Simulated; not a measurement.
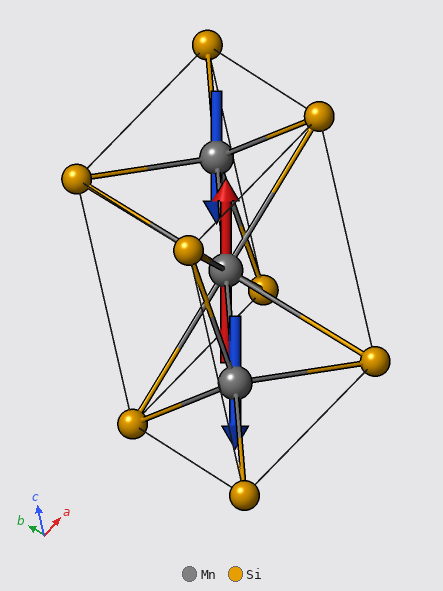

Ball-and-stick drawing of the structure, looking slightly off an axis. The lines enclose the simulation cell; boundary atoms appear with their images. Arrows are the site magnetic moments above 0.25 μB (those induced on non-metal atoms are left out); longer means larger, and red and blue are up and down (without spin-orbit coupling the axis itself is arbitrary).

This is the state reached for Mn3Si. Theory: DFT PBE, scalar-relativistic, plane waves, PAW. Numerical settings: E_cut = 420 eV, a 14×14×14 mesh of k-points, Gaussian smearing of 0.1 eV, collinear spins.

> Describe the spin arrangement.

Ferrimagnetic (within this cell). Site moments: 1 Mn +2.4 μB and 2 Mn −0.7 μB. The net spin moment of the whole cell is 1.0 μB.

The cell started as a structure as deposited in the Crystallography Open Database. Atoms and cell were optimised with DFT PBE, scalar-relativistic, plane waves, PAW.

The PBE cell relaxation behind this (4 atoms in its input) took 90 s of wall time on one thread of Arm Neoverse V1, with a peak memory of 0.52 GiB. The host was shared, and the program was a development build.
